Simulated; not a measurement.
# Calculations on MgPd

Part 1: Relaxation

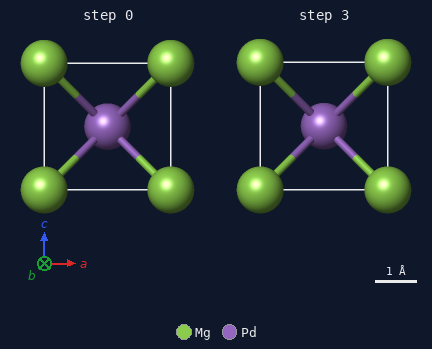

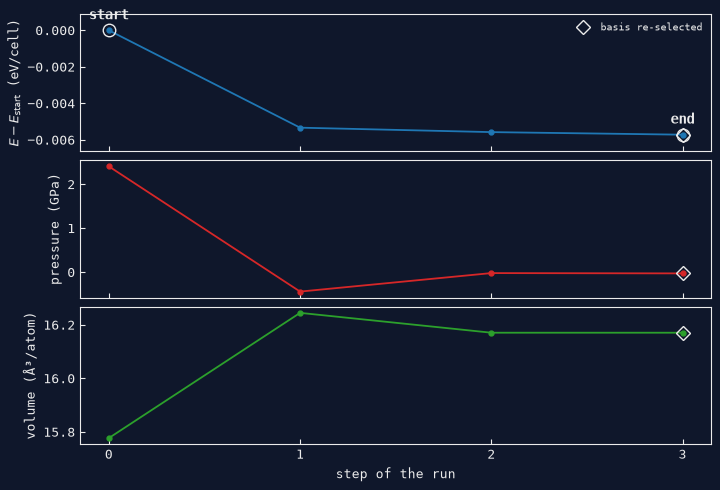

First and last geometry of a relaxation of a crystal of MgPd (set up in Pm-3m), with the history of the run. The picture is a ball-and-stick view of the cell of the calculation, seen along the b axis.

These are results of an electronic-structure code, DFT PBE, scalar-relativistic, plane waves, PAW, not measurements. (plane-wave cutoff 420 eV; k-point mesh 14 × 14 × 14; occupations gaussian; smearing width 0.1 eV; no spin polarisation; cell and atoms relaxed; force threshold 0.005 eV/Å; at most 80 steps)

Read the history and describe the run.

It converged. The atoms keep their places relative to the cell (all moves are under 0.005 Å). The volume changes by +2.5 %, with a = b = c 3.160 → 3.186 Å (+0.8 %). Near-neighbour distances that change, for instance: Mg–Pd 2.737 → 2.759 Å. The space group stays Pm-3m (No. 221). After 2 accepted moves (3 points after the start) the energy has fallen by 5.7 meV per cell of the calculation. All forces vanish by symmetry, so only the cell relaxes. Pressure: 2.41 GPa at the start and −0.03 GPa at the end. The SCF was repeated once at an unchanged geometry on a basis and grid sized afresh for the cell, which shifted the energy by 0.1 meV per cell of the calculation at most. The run took roughly 16 core-seconds on a shared host.

```csv
step,"E − E(0), meV/atom","pressure, GPa","volume, Å³/atom",note
0,0.00,2.41,15.777,
1,-2.66,-0.44,16.245,
2,-2.79,-0.02,16.171,
3,-2.86,-0.03,16.171,"same geometry, new basis"
```

Part 2: Relaxation

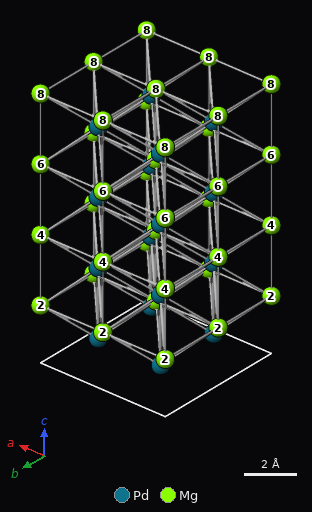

Starting structure of a slab of composition MgPd (cut from the Pm-3m phase). A ball-and-stick model of the 2 × 2 repeat of the cell, outlined in the plane, without the vacuum, seen from a free direction.

Case: (1 0 0) slab, atoms relaxed. The slab is the (1 0 0) face of MgPd.

Level of theory: DFT PBE, scalar-relativistic, plane waves, PAW.

Input file:
```yaml
crystal:
  lattice:
    - [3.1860601067, 0.0, 0.0]
    - [0.0, 3.1860601067, 0.0]
    - [0.0, 0.0, 26.1512103736]
  atoms:
    - { symbol: Pd, position: [0.5, 0.5, 0.2867936089] }
    - { symbol: Mg, position: [0.0, 0.0, 0.3477097206] }
    - { symbol: Pd, position: [0.5, 0.5, 0.4086258324] }
    - { symbol: Mg, position: [0.0, 0.0, 0.4695419441] }
    - { symbol: Pd, position: [0.5, 0.5, 0.5304580559] }
    - { symbol: Mg, position: [0.0, 0.0, 0.5913741676] }
    - { symbol: Pd, position: [0.5, 0.5, 0.6522902794] }
    - { symbol: Mg, position: [0.0, 0.0, 0.7132063911] }
basis:
  ecutwfc: 420
kpoints:
  mp_grid: { grid: [11, 11, 1] }
hamiltonian:
  xc: pbe
scf:
  occupations: { method: gaussian, width: 0.1 }
output:
  forces: true
  eigenvalues: true
relax:
  adjacent_minimum: "off"
  f_tol: 0.02
  max_steps: 60
efield:
  axis: 3
  dipole_correction: true
  ramp_width: 0.04
```

Run as
```bash
dft run input.yaml --threads 1 --pin off --max-ram 3072MiB --backend cpu --events-out ev --progress --plain --runs-dir out
```

Q: Where does the relaxation end?

A: Over 3 geometry steps the energy falls by 76.7 meV per cell of the calculation. The largest force component goes from 0.62 to 0.0041 eV/Å. The largest move relative to the layer's centre is that of Pd1, 0.10 Å along the normal (+c). By element the largest moves are Pd 0.10 Å, Mg 0.07 Å. The cell doesn't change. Among the contacts that change: Pd1–Pd3 3.186 → 3.065 Å, Pd1–Mg2 2.759 → 2.662 Å, Pd7–Mg8 2.759 → 2.686 Å, Mg6–Mg8 3.186 → 3.116 Å. Bond angles that change, for instance: Mg2–Pd1–Mg2 109.5° → 115.7°, Mg2–Pd1–Mg2 70.5° → 73.5°.

History of the run:

```csv
step,"E − E(0), meV/atom","largest force component, eV/Å"
0,0.00,0.6194
1,-9.24,0.1370
2,-9.56,0.0283
3,-9.59,0.0041
```

The end point in the same view:

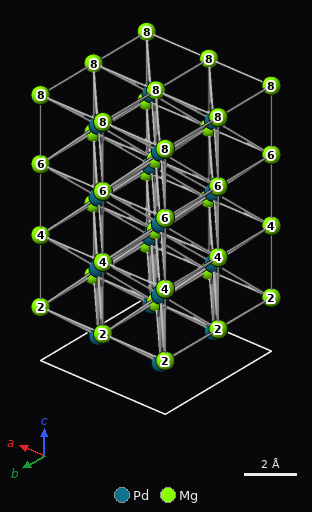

Part 3: A change

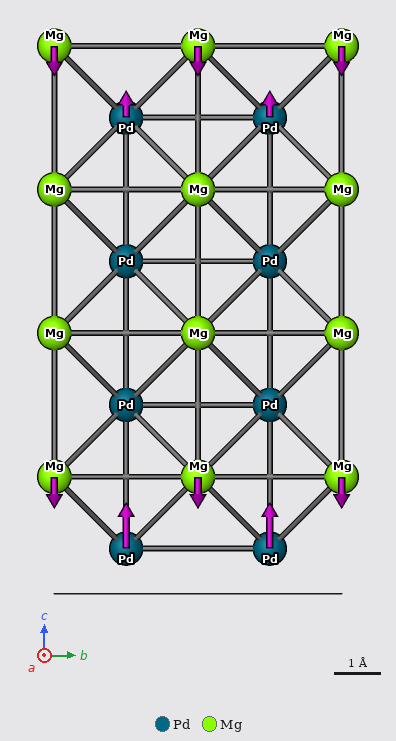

A (1 0 0) slab of MgPd as cut from the relaxed bulk. The purple arrows show how the atoms are displaced, magnified 10 times. Style: ball-and-stick. Shown: the 2 × 2 repeat of the cell, outlined in the plane, without the vacuum, along the a axis.

The calculation used DFT PBE, scalar-relativistic, plane waves, PAW. Settings: plane-wave cutoff 420 eV; occupations gaussian; smearing width 0.1 eV; no spin polarisation. The k-mesh is chosen for each cell (11×11×11, 11×11×1).

**What was done to the structure, and with what result?**

The atoms of the slab are relaxed at the bulk's in-plane cell. The surface energy (mean of the two faces) falls from 1.49 to 1.43 J/m². The top spacing, between the Mg and Pd planes, goes from 1.59 to 1.46 Å (−8.2 %), the bottom one (Pd to Mg) from 1.59 to 1.42 Å (−11.0 %). The work function of the top face goes from 3.17 to 3.06 eV. The cell doesn't change. A Pd atom moves most relative to the layer's centre: 0.10 Å along the normal (+c). By element the largest moves are Pd 0.10 Å, Mg 0.07 Å. Some distances before and after: Pd–Pd 3.186 → 3.065 to 3.243 Å, Mg–Pd 2.759 → 2.662 to 2.794 Å, Mg–Mg 3.186 → 3.116 to 3.245 Å.
